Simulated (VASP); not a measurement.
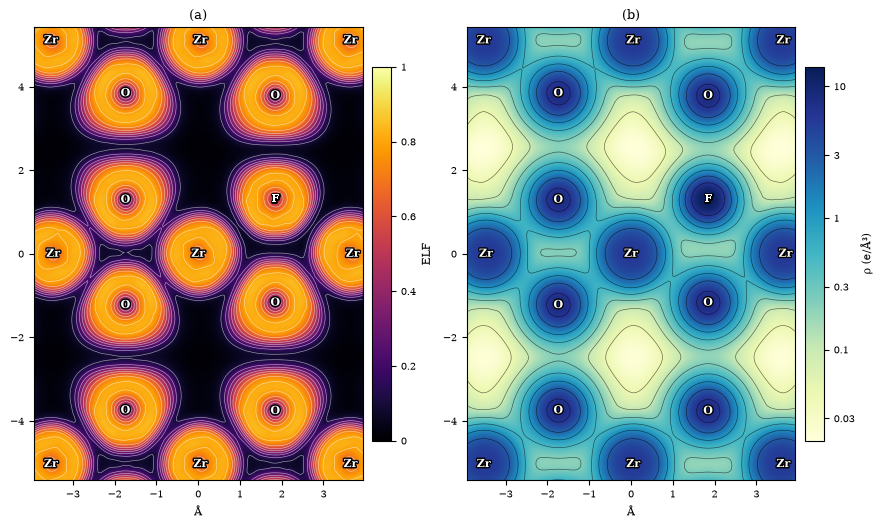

*Zr₈O₁₅F (cell charge +1, with a compensating background) (cell with a defect). (a) ELF; (b) valence electron density on the (011̄) plane of the calculation cell.*

Level of theory: Kohn-Sham DFT of a periodic cell, PBE, VASP PAW PBE potentials, recommended (VASP 6.6.1).

What do the fields say about this system?

Answer.
- The section cuts through Zr, F and O sites.
- Zr–O (2.13 Å): ρ at the midpoint is about 0.62 e/Å³; the ELF peaks at about 0.85 in the valence shell of O, 0.6 Å from its nucleus, and drops to about 0.20 between the two atoms; no shared electron pair shows on this line.
- Zr–F (2.26 Å): the density is about 0.37 e/Å³ at the midpoint; the ELF peaks at about 0.85 in the valence shell of F, 0.6 Å from its nucleus, and drops to about 0.10 between the two atoms (no localised pair shows between them).
- Zr–O (2.17 Å): the density is about 0.58 e/Å³ at the midpoint; the ELF peaks at about 0.85 in the valence shell of O, 0.6 Å from its nucleus, and drops to about 0.20 between the two atoms: no shared electron pair shows on this line.
- Zr–O (2.20 Å): ρ is about 0.52 e/Å³ halfway; the ELF peaks at about 0.85 in the valence shell of O, 0.6 Å from its nucleus, and drops to about 0.20 between the two atoms (no localised pair shows between them).
- Between the atoms the lowest density in this plane is 0.02 e/Å³.
- The features right at Zr lie inside the PAW spheres, where the map follows smoothed inner orbitals and isn't to be read closely.

Run time: the PBE single point behind this (24 atoms in its input) took 3.6 min on one MPI rank of AMD EPYC 9R45 (Zen 5). Launch command: `mpirun -np 1 vasp_std > vasp.out`. The host was shared with other jobs.
